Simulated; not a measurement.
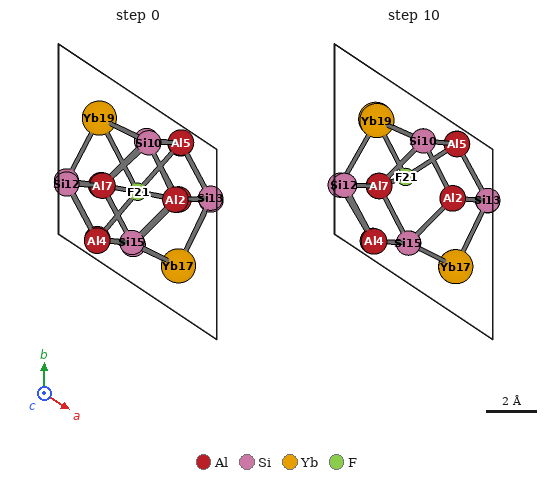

The structure of a defect cell of composition Yb4Al8Si8F before (left) and after (right) a relaxation, at one scale.

A ball-and-stick model of the cell of the calculation (origin shifted), seen along the c axis.

Atoms near the defect were shaken at random by about 0.05 Å in each direction, so part of the fall in energy undoes that.

Method: DFT PBE, scalar-relativistic, plane waves, PAW.

The input:
```yaml
crystal:
  lattice:
    - [-2.0819210869, -3.6059930999, -6.7351310029]
    - [-2.0819210869, -3.6059930999, 6.7351310029]
    - [-4.1638421738, 7.2119861997, 0.0]
  atoms:
    - { symbol: Al, position: [0.9995697877, 0.3489142935, 0.8369953774] }
    - { symbol: Al, position: [0.9807459551, 0.3377156805, 0.3323655208] }
    - { symbol: Al, position: [0.4873835717, 0.8558320653, 0.8389571619] }
    - { symbol: Al, position: [0.4859790453, 0.847354288, 0.3333333333] }
    - { symbol: Al, position: [0.0158155529, 0.6570285527, 0.1740783208] }
    - { symbol: Al, position: [0.0140209547, 0.652645712, 0.6666666667] }
    - { symbol: Al, position: [0.5199183162, 0.1559687725, 0.1752425975] }
    - { symbol: Al, position: [0.5118650259, 0.1532370617, 0.6684728639] }
    - { symbol: Si, position: [0.7980324257, 0.5469467884, 0.8436438653] }
    - { symbol: Si, position: [0.8127524316, 0.5432996217, 0.3438531532] }
    - { symbol: Si, position: [0.2921380803, 0.0543263456, 0.8461957755] }
    - { symbol: Si, position: [0.2941136876, 0.0392196458, 0.3333333333] }
    - { symbol: Si, position: [0.203275557, 0.4685876355, 0.1774166975] }
    - { symbol: Si, position: [0.2058863124, 0.4607803542, 0.6666666667] }
    - { symbol: Si, position: [0.7061228993, 0.9599982993, 0.167594302] }
    - { symbol: Si, position: [0.7138487098, 0.9533167152, 0.6723768604] }
    - { symbol: Yb, position: [0.0, 0.0, 0.0] }
    - { symbol: Yb, position: [0.0, 0.0, 0.5] }
    - { symbol: Yb, position: [0.5, 0.5, 1.0] }
    - { symbol: Yb, position: [0.5, 0.5, 0.5] }
    - { symbol: F, position: [0.7418086446, 0.2466547921, -0.0062901964] }
basis:
  ecutwfc: 420
  xc_grid: 2
kpoints:
  mp_grid: { grid: [3, 3, 3], shift: [0.0, 0.0, 0.0] }
hamiltonian:
  xc: pbe
scf:
  occupations: { method: gaussian, width: 0.05 }
output:
  forces: true
  stress: false
  eigenvalues: true
  write_density: true
  write_potential: true
  elf: true
  volumetric_format: npy
relax:
  adjacent_minimum: "off"
  f_tol: 0.03
  max_steps: 40
```

Launched with:
```bash
dft run input.yaml --threads 8 --pin off --max-ram 14336MiB --backend cpu --events-out ev --progress --plain --runs-dir out
```

Q: Describe what moved and what it gained.

A: After 9 accepted moves (10 points after the start) the energy has fallen by 0.549 eV per cell of the calculation. Largest force component: 0.89 eV/Å at the start, 0.021 eV/Å at the end. The line search rejected the trial step at point 8 of the run, counted from 0. The largest move is that of F21, 0.68 Å along [−1 1 0]. By element the largest moves are F 0.68 Å, Si 0.20 Å, Yb 0.12 Å, Al 0.12 Å. The cell stays as it was. Near-neighbour distances that change, for instance: Yb19–F21 3.335 → 2.539 Å, Al3–F21 2.502 → 2.890 Å, Al7–F21 2.594 → 2.282 Å, Al1–F21 2.646 → 2.955 Å. Among the angles between lasting bonds that change: Si9–Al8–Si11 109.0° → 117.4°, Si10–Al7–Si11 111.6° → 118.1°, Si9–Al1–Si13 101.9° → 107.8°. Cost: 77 s on 8 threads of Intel(R) Xeon(R) 6975P-C (Granite Rapids) (shared host), peak memory 2.1 GiB.

Limits of the set-up: the cell has an odd number of electrons but was run without spin polarisation; the periodic images lie only 7.9 Å apart, so the values are limited by the cell's size; 4f states are treated without a Hubbard U.
